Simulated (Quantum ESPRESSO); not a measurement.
Run report: BaC$_{2}$, band-structure run (part 2 of 2)

The same run, continued: BaC$_{2}$ (I4/mmm, 3 atoms in the cell); Kohn-Sham DFT of a periodic cell, PBEsol, GBRV 1.5 PBEsol, no spin polarisation (Quantum ESPRESSO 7.5); cutoff 612.26 eV, 9×9×9 k-mesh, fermi-dirac of 0.05 eV. The structure derives from a Materials Project entry.

Geometry of the input (Å; fractional positions):
```
-2.2035  2.2035  3.6345
2.2035  -2.2035  3.6345
2.2035  2.2035  -3.6345
Ba 0.0000  0.0000  0.0000
C  0.4130  0.4130  0.0000
C  0.5870  0.5870  -0.0000
```

What the program printed, continued:
```
   -21.3773  -7.7783  -6.5075  -6.4205  -6.1529   1.8532   2.8234   3.4813
     3.6879   7.4156   8.7038   9.2661  10.1538  11.6618  12.3233

          k = 0.3202 0.2135 0.0647 (  2437 PWs)   bands (ev):

   -21.3611  -7.8527  -6.5929  -6.4610  -6.1639   1.8269   2.7403   3.4912
     3.8001   6.8608   9.9706  10.4111  10.6939  11.2706  12.4605

          k = 0.4269 0.3202 0.0647 (  2442 PWs)   bands (ev):

   -21.3470  -7.7014  -6.6895  -6.5272  -6.4532   1.8549   3.1012   3.5340
     3.9614   6.4723  10.1365  11.0476  11.5663  11.7936  12.4071

          k = 0.5337 0.4269 0.0647 (  2430 PWs)   bands (ev):

   -21.3416  -7.5087  -6.8601  -6.6453  -6.5006   1.8765   3.3764   3.5539
     4.0348   6.3360   9.8473  11.0984  11.8176  12.6989  12.7191

          k = 0.2135-0.0000 0.1294 (  2438 PWs)   bands (ev):

   -21.3784  -7.7850  -6.4571  -6.4279  -6.1792   1.6034   3.0465   3.3773
     3.8906   8.0233   8.3927   9.0123  10.3112  11.3701  12.1904

          k = 0.3202 0.1067 0.1294 (  2425 PWs)   bands (ev):

   -21.3665  -7.9367  -6.4966  -6.4514  -6.0508   1.5646   2.7485   3.2653
     4.0168   7.6332   9.3202   9.9348  10.8770  11.4050  12.4561

          k = 0.4269 0.2135 0.1294 (  2427 PWs)   bands (ev):

   -21.3533  -7.8983  -6.5885  -6.4924  -6.1942   1.5989   2.8813   3.2786
     4.1650   7.1893   9.9430  10.8037  11.1383  11.5371  12.5532

          k = 0.5337 0.3202 0.1294 (  2434 PWs)   bands (ev):

   -21.3450  -7.7045  -6.7658  -6.5338  -6.3959   1.6547   3.2559   3.3400
     4.2679   6.9424   9.3953  11.2452  11.4433  12.4735  12.5597

          k = 0.1067-0.1067 0.1294 (  2429 PWs)   bands (ev):

   -21.3831  -7.6514  -6.5088  -6.4178  -6.2682   1.6374   3.1817   3.6563
     3.7729   7.7990   8.4907   8.6314   9.8054  11.0537  12.2941

          k = 0.3202-0.0000 0.1941 (  2424 PWs)   bands (ev):

   -21.3671  -7.9788  -6.4578  -6.4498  -6.0164   1.3505   2.8078   3.1275
     4.2862   8.4033   9.0471   9.7039  10.9518  11.6421  11.9650

          k = 0.4269 0.1067 0.1941 (  2425 PWs)   bands (ev):

   -21.3584  -8.0368  -6.4874  -6.4787  -5.9965   1.3452   2.7122   3.0607
     4.3918   8.1742   9.7864  10.3075  10.7581  11.8320  12.1376

          k = 0.5337 0.2135 0.1941 (  2423 PWs)   bands (ev):

   -21.3510  -7.9094  -6.6215  -6.5041  -6.1710   1.4128   2.9588   3.1855
     4.4750   7.8756   9.1162  10.6941  11.7237  12.0205  12.3535

          k = 0.6404 0.3202 0.1941 (  2431 PWs)   bands (ev):

   -21.3483  -7.7795  -6.7638  -6.5142  -6.2572   1.4542   3.0418   3.4031
     4.5005   7.7675   8.7811  10.6481  11.3530  12.3944  12.4507

          k = 0.1067-0.2135 0.1941 (  2431 PWs)   bands (ev):

   -21.3731  -7.8095  -6.5298  -6.4429  -6.1382   1.4053   2.9752   3.4818
     4.1773   7.9385   9.0342   9.1967  10.3421  11.3790  11.8849

          k = 0.4269-0.0000 0.2588 (  2429 PWs)   bands (ev):

   -21.3597  -8.0893  -6.4773  -6.4449  -5.9254   1.2108   2.6468   2.9775
     4.5543   8.9760   9.8285  10.0436  10.5876  11.1528  12.1154

          k = 0.5337 0.1067 0.2588 (  2426 PWs)   bands (ev):

   -21.3569  -8.0456  -6.5003  -6.4823  -5.9924   1.2418   2.7301   3.0384
     4.5857   8.8640   9.2101  10.3365  11.1035  11.3395  12.1597

          k = 0.6404 0.2135 0.2588 (  2425 PWs)   bands (ev):

   -21.3552  -7.8844  -6.6547  -6.4917  -6.1222   1.3107   2.8639   3.3651
     4.5844   8.4214   8.8394  10.0645  11.1861  11.4079  12.3459

          k = 0.1067-0.3202 0.2588 (  2422 PWs)   bands (ev):

   -21.3627  -7.9607  -6.5203  -6.4684  -6.0399   1.2654   2.8012   3.2246
     4.5020   8.3621   9.6601   9.7674  10.5271  11.2861  12.1385

          k = 0.2135-0.2135 0.2588 (  2422 PWs)   bands (ev):

   -21.3639  -7.8446  -6.6236  -6.4678  -6.1041   1.3065   2.8625   3.5058
     4.4551   8.0257   9.4408   9.7289  10.4846  10.7890  12.2750

          k = 0.2135 0.2135 0.1294 (  2431 PWs)   bands (ev):

   -21.3687  -7.8214  -6.5888  -6.4361  -6.1203   1.6146   2.8055   3.5996
     3.9047   7.2440   9.5069   9.6710  10.2965  11.2861  12.4015

          k = 0.3202 0.3202 0.1294 (  2443 PWs)   bands (ev):

   -21.3526  -7.7795  -6.6781  -6.4813  -6.3018   1.6634   2.9283   3.5919
     4.0704   6.7637   9.8887  10.8247  11.0369  11.2165  12.6459

          k = 0.4269 0.4269 0.1294 (  2443 PWs)   bands (ev):

   -21.3423  -7.5422  -6.7592  -6.7356  -6.4517   1.7279   3.3134   3.6116
     4.1887   6.5015   9.3091  11.0438  12.2522  12.4852  12.7057

          k =-0.0000-0.0000 0.1294 (  2415 PWs)   bands (ev):

   -21.3889  -7.4952  -6.4768  -6.4768  -6.3807   1.6637   3.5291   3.6963
     3.6963   8.1054   8.1054   8.2109   9.4455  10.5520  12.4434

          k = 0.3202 0.2135 0.1941 (  2431 PWs)   bands (ev):

   -21.3588  -7.8797  -6.6173  -6.4585  -6.1343   1.4260   2.8207   3.4439
     4.2991   7.4427   9.7527  10.2612  10.7282  10.9483  12.5001

          k = 0.4269 0.3202 0.1941 (  2435 PWs)   bands (ev):

   -21.3465  -7.7328  -6.7051  -6.5535  -6.3640   1.5130   3.1435   3.4551
     4.4018   7.0868   8.9391  11.2238  11.5407  12.0997  12.5486

          k = 0.5337 0.4269 0.1941 (  2439 PWs)   bands (ev):

   -21.3417  -7.5567  -6.8285  -6.6842  -6.4160   1.5622   3.4063   3.4651
     4.4395   6.9618   8.5912  11.2144  12.0845  12.3731  13.0936

          k =-0.0000-0.1067 0.1941 (  2428 PWs)   bands (ev):

   -21.3826  -7.6109  -6.4827  -6.4596  -6.3366   1.4388   3.4539   3.5746
     4.0444   8.1666   8.4864   8.5020   9.8377  10.8454  12.1791

          k = 0.4269 0.2135 0.2588 (  2426 PWs)   bands (ev):

   -21.3523  -7.9222  -6.6023  -6.4817  -6.1647   1.3246   2.9278   3.2204
     4.5545   7.9897   8.8404  10.7891  11.5733  11.6987  12.3102

          k = 0.5337 0.3202 0.2588 (  2433 PWs)   bands (ev):

   -21.3457  -7.7396  -6.7359  -6.5458  -6.3410   1.4114   3.2054   3.3648
     4.5747   7.7732   8.1348  11.3865  11.4777  12.2660  12.6168

          k =-0.0000-0.2135 0.2588 (  2425 PWs)   bands (ev):

   -21.3722  -7.8132  -6.4844  -6.4783  -6.1771   1.2907   3.1235   3.3367
     4.4270   8.4446   9.0262   9.1203  10.5668  11.4845  11.5977

          k = 0.1067-0.1067 0.2588 (  2428 PWs)   bands (ev):

   -21.3761  -7.6824  -6.5384  -6.4804  -6.2680   1.3185   3.2582   3.5854
     4.3559   8.1696   8.7111   9.1981  10.1271  11.1751  11.7532

          k = 0.6404 0.3202 0.3236 (  2422 PWs)   bands (ev):

   -21.3505  -7.8002  -6.7186  -6.4860  -6.2535   1.3781   2.9817   3.4783
     4.5253   7.6141   8.7384  10.8477  11.0965  11.7036  12.4021

          k =-0.0000-0.3202 0.3236 (  2426 PWs)   bands (ev):

   -21.3626  -7.9883  -6.5110  -6.4656  -6.0240   1.2408   2.8185   3.1067
     4.5946   8.9791   9.6463   9.8718  10.4546  11.3137  11.7806

          k = 0.1067-0.2135 0.3236 (  2428 PWs)   bands (ev):

   -21.3665  -7.8181  -6.5657  -6.5167  -6.1472   1.2874   2.9991   3.4241
     4.5663   8.4928   9.1661   9.8318  10.5335  10.9610  11.9972

          k = 0.0000 0.5337-0.1941 (  2428 PWs)   bands (ev):

   -21.3582  -8.0796  -6.5154  -6.4505  -5.9354   1.3063   2.6369   2.9781
     4.4832   9.0775   9.8804   9.9957  10.7168  11.1465  12.3301

          k =-0.8539-0.3202-0.1941 (  2425 PWs)   bands (ev):

   -21.3584  -7.9479  -6.5620  -6.5256  -6.0535   1.3476   2.8137   3.1926
     4.5445   9.0448   9.2673   9.8279  11.1036  11.4653  11.8254

          k =-0.7471-0.2135-0.1941 (  2418 PWs)   bands (ev):

   -21.3586  -7.8265  -6.6627  -6.5576  -6.1140   1.3788   2.8915   3.4414
     4.5532   8.8187   9.1278   9.5231  10.9434  11.3182  12.4826

          k =-0.0000 0.4269-0.1294 (  2421 PWs)   bands (ev):

   -21.3612  -8.0654  -6.4932  -6.4402  -5.9348   1.4934   2.6053   2.9954
     4.1546   8.4095   9.2239  10.3091  11.2527  11.9907  12.1276

          k = 0.1067 0.5337-0.1294 (  2423 PWs)   bands (ev):

   -21.3556  -8.0198  -6.5443  -6.5010  -6.0084   1.4992   2.7103   3.0418
     4.2952   8.3014   9.9037  10.2985  10.9464  12.0428  12.3619

          k =-0.7471-0.3202-0.1294 (  2423 PWs)   bands (ev):

   -21.3522  -7.8498  -6.6864  -6.5708  -6.1338   1.5393   2.8922   3.3247
     4.3809   8.1134   9.4302  10.0685  11.4309  12.1931  12.3133

          k = 0.0000 0.3202-0.0647 (  2441 PWs)   bands (ev):

   -21.3701  -7.9500  -6.4536  -6.4396  -6.0262   1.7717   2.6759   3.1546
     3.7895   7.9458   8.5570   9.8513  11.0667  12.1135  12.2250

          k = 0.1067 0.4269-0.0647 (  2425 PWs)   bands (ev):

   -21.3594  -8.0089  -6.5054  -6.4818  -6.0120   1.7207   2.6310   3.0829
     3.9518   7.6628   9.6923  10.4561  11.3612  11.8497  12.3933

          k = 0.2135 0.5337-0.0647 (  2433 PWs)   bands (ev):

   -21.3503  -7.8763  -6.6323  -6.5513  -6.1898   1.7318   2.9412   3.1882
     4.1118   7.3298  10.1904  10.5990  11.5455  11.8955  12.5610

          k =-0.6404-0.3202-0.0647 (  2426 PWs)   bands (ev):

   -21.3468  -7.7366  -6.7930  -6.5700  -6.2722   1.7472   3.0700   3.3744
     4.1766   7.2092   9.9455  10.4736  11.4458  12.6254  12.6502

          k =-0.0000 0.2135-0.0000 (  2435 PWs)   bands (ev):

   -21.3808  -7.7636  -6.4488  -6.4144  -6.1904   1.9976   2.7776   3.3999
     3.6308   7.7763   8.1267   9.1269  10.2108  11.3247  12.5775

          k = 0.1067 0.3202-0.0000 (  2433 PWs)   bands (ev):

   -21.3680  -7.9179  -6.4875  -6.4567  -6.0611   1.9075   2.6203   3.2601
     3.7147   7.3559   9.1114  10.0208  10.8719  12.0963  12.2780

          k = 0.2135 0.4269-0.0000 (  2436 PWs)   bands (ev):

   -21.3538  -7.8791  -6.5839  -6.5060  -6.2138   1.8728   2.8244   3.2881
     3.8828   6.8897  10.4531  10.7977  11.2275  11.5003  12.2516

          k = 0.3202 0.5337-0.0000 (  2438 PWs)   bands (ev):

   -21.3448  -7.6781  -6.7766  -6.5389  -6.4291   1.8827   3.2452   3.3483
     4.0157   6.6309  10.2798  11.0230  11.4144  12.3392  12.5496

          k = 0.4269 0.4269 0.2588 (  2440 PWs)   bands (ev):

   -21.3420  -7.5751  -6.7795  -6.7294  -6.3868   1.4732   3.3656   3.4863
     4.5588   7.3792   8.0228  11.2350  12.1899  12.2510  12.8927

          k =-0.0000-0.0000 0.2588 (  2423 PWs)   bands (ev):

   -21.3809  -7.5331  -6.5043  -6.5043  -6.4301   1.3401   3.6375   3.6375
     4.2512   7.8498   8.8622   8.8622   9.8067  10.7171  12.1493

          k =-0.0000-0.1067 0.3236 (  2422 PWs)   bands (ev):

   -21.3741  -7.6229  -6.5441  -6.5120  -6.3785   1.3171   3.4528   3.5284
     4.5017   7.8722   9.3576   9.4243  10.2282  11.0345  11.9052

          k =-0.0000-0.2135 0.3883 (  2426 PWs)   bands (ev):

   -21.3653  -7.7991  -6.5953  -6.5023  -6.2106   1.3641   3.1181   3.3151
     4.5755   8.3019   9.8374  10.1073  10.6890  11.3746  11.5363

          k = 0.1067-0.1067 0.3883 (  2411 PWs)   bands (ev):

   -21.3681  -7.6645  -6.6023  -6.5717  -6.3056   1.3853   3.2604   3.5372
     4.5602   7.9286   9.7283  10.0950  10.4812  11.1482  11.5552

          k = 0.0000 0.6404-0.1294 (  2422 PWs)   bands (ev):

   -21.3586  -7.9600  -6.6074  -6.4796  -6.0503   1.4768   2.8001   3.1071
     4.4159   9.0449   9.5146  10.3509  10.8489  11.2867  12.1039

          k =-0.8539-0.2135-0.1294 (  2420 PWs)   bands (ev):

   -21.3608  -7.7816  -6.6482  -6.5855  -6.1747   1.5006   3.0074   3.3945
     4.4751   8.3933   9.6720  10.1868  11.0318  11.2986  12.0322

          k =-0.0000 0.5337-0.0647 (  2419 PWs)   bands (ev):

   -21.3572  -8.0506  -6.5748  -6.4543  -5.9519   1.6434   2.5789   2.9903
     4.1197   8.7240   9.6420   9.9263  11.4918  11.9324  12.4486

          k = 0.1067 0.6404-0.0647 (  2415 PWs)   bands (ev):

   -21.3556  -7.9130  -6.6368  -6.5526  -6.0718   1.6377   2.8001   3.1851
     4.2638   8.7578   9.1796  10.5633  11.3053  11.8244  12.0202

          k =-0.7471-0.2135-0.0647 (  2424 PWs)   bands (ev):

   -21.3551  -7.7834  -6.6880  -6.6593  -6.1283   1.6477   2.9007   3.4167
     4.3145   8.6810   8.8605  10.4108  11.1474  12.1113  12.3979

          k = 0.0000 0.4269-0.0000 (  2427 PWs)   bands (ev):

   -21.3617  -8.0470  -6.5135  -6.4384  -5.9423   1.7958   2.5041   3.0076
     3.8625   8.1784   8.9873  10.3562  11.8897  12.1021  12.5045

          k = 0.1067 0.5337-0.0000 (  2415 PWs)   bands (ev):

   -21.3551  -7.9998  -6.5788  -6.5061  -6.0180   1.7449   2.6603   3.0491
     4.0459   8.0521  10.0547  10.2304  11.3187  12.3658  12.5768

          k = 0.2135 0.6404-0.0000 (  2426 PWs)   bands (ev):

   -21.3510  -7.8237  -6.6972  -6.6218  -6.1403   1.7458   2.8863   3.3150
     4.1699   7.8494   9.6226  10.5147  11.5245  12.0788  12.7396

          k =-0.0000-0.0000 0.3883 (  2418 PWs)   bands (ev):

   -21.3719  -7.5114  -6.5850  -6.5352  -6.5352   1.4023   3.5994   3.5994
     4.5219   7.5232   9.9087   9.9087  10.1948  10.9305  12.3877

          k =-0.0000-0.1067 0.4530 (  2420 PWs)   bands (ev):

   -21.3666  -7.5759  -6.6865  -6.5376  -6.4329   1.5139   3.4397   3.5091
     4.5008   7.6247  10.3740  10.4770  10.5831  11.2311  11.6063

          k = 0.0000 0.7471-0.0647 (  2424 PWs)   bands (ev):

   -21.3607  -7.7564  -6.7096  -6.5180  -6.2423   1.6206   3.1087   3.3131
     4.3789   8.1606  10.1541  10.7890  11.1564  11.3997  11.5453

          k =-0.8539-0.1067-0.0647 (  2422 PWs)   bands (ev):

   -21.3628  -7.6108  -6.7362  -6.5933  -6.3352   1.6267   3.2633   3.5201
     4.4085   7.7657  10.3714  10.7188  10.7871  11.4141  11.6274

          k =-0.0000 0.6404-0.0000 (  2417 PWs)   bands (ev):

   -21.3570  -7.9374  -6.6614  -6.4852  -6.0637   1.6843   2.7743   3.1117
     4.2133   9.0135   9.3418  10.2498  11.4409  11.7646  12.2094

          k = 0.1067 0.7471-0.0000 (  2419 PWs)   bands (ev):

   -21.3585  -7.7519  -6.7151  -6.5988  -6.1874   1.6806   3.0058   3.3878
     4.3125   8.3266   9.5016  10.8046  11.1786  11.7508  11.9300

          k =-0.0000-0.0000 0.5177 (  2438 PWs)   bands (ev):

   -21.3660  -7.4395  -6.7604  -6.5553  -6.5553   1.6315   3.5876   3.5876
     4.4201   7.3405  10.4511  10.8569  10.8569  11.0906  12.1875

          k = 0.0000 0.8539-0.0000 (  2431 PWs)   bands (ev):

   -21.3637  -7.5336  -6.7755  -6.5477  -6.4516   1.6747   3.4370   3.5063
     4.3811   7.5356  10.7402  10.8600  11.0245  11.3172  11.5230

     the Fermi energy is     5.4591 ev

!    total energy              =     -93.08090609 Ry
     estimated scf accuracy    <          5.2E-11 Ry
     smearing contrib. (-TS)   =      -0.00000000 Ry
     internal energy E=F+TS    =     -93.08090609 Ry

     The total energy is F=E-TS. E is the sum of the following terms:
     one-electron contribution =     -11.80782020 Ry
     hartree contribution      =      12.96291135 Ry
     xc contribution           =     -34.51737361 Ry
     ewald contribution        =     -59.71862362 Ry

     convergence has been achieved in   9 iterations

     negative rho (up, down):  9.017E-02 0.000E+00

     Forces acting on atoms (cartesian axes, Ry/au):

     atom    1 type  1   force =    -0.00000000   -0.00000000    0.00000000
     atom    2 type  2   force =    -0.00000000   -0.00000000   -0.00673218
     atom    3 type  2   force =    -0.00000000   -0.00000000    0.00673218

     Total force =     0.009521     Total SCF correction =     0.000006

     Computing stress (Cartesian axis) and pressure

     negative rho (up, down):  9.017E-02 0.000E+00
          total   stress  (Ry/bohr**3)                   (kbar)     P=      -19.30
  -0.00013752   0.00000000   0.00000000          -20.23        0.00        0.00
   0.00000000  -0.00013752   0.00000000            0.00      -20.23        0.00
   0.00000000  -0.00000000  -0.00011860            0.00       -0.00      -17.45

=------------------------------------------------------------------------------=
   JOB DONE.
=------------------------------------------------------------------------------=
```

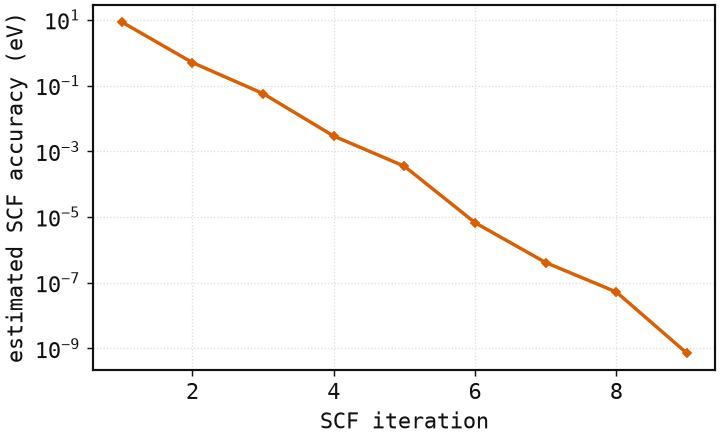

Convergence of the self-consistent field: estimated SCF accuracy against the iteration. The field takes 9 iterations in all.

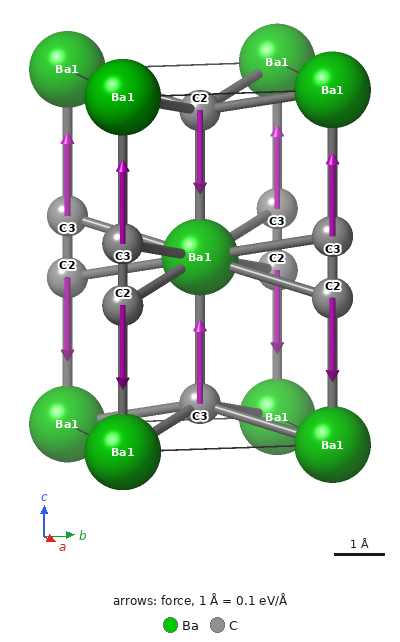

Forces on the atoms as pink arrows (ball-and-stick view of the cell 2 times as large as that of the calculation, set on its symmetry axes, seen slightly off an axis; atoms are numbered from 1 in the order of the input). The largest act on C2, C3 (0.17 eV/Å). The geometry is not a stationary point of this energy.

Results in brief:

- outcome: converged
- space group (tolerance 0.01 Å): I4/mmm (139)
- electrons treated: 18
- free energy: −1266.4302 eV
- Fermi energy: 5.459 eV
- gap on the k-point mesh: 1.57 eV
- gap on the band path: 1.54 eV
- pressure: −1.93 GPa
- largest force (length of the vector): 0.173 eV/Å
- wall time: 66 s (CPU time 2.2 min)
- peak memory: 0.54 GiB

Notes:

Notes on the run: eigenvalues not converged; negative rho.

Hardware used: 2 MPI ranks of Intel Xeon Platinum 8259CL (Skylake/Cascade Lake). The host was shared with other jobs.
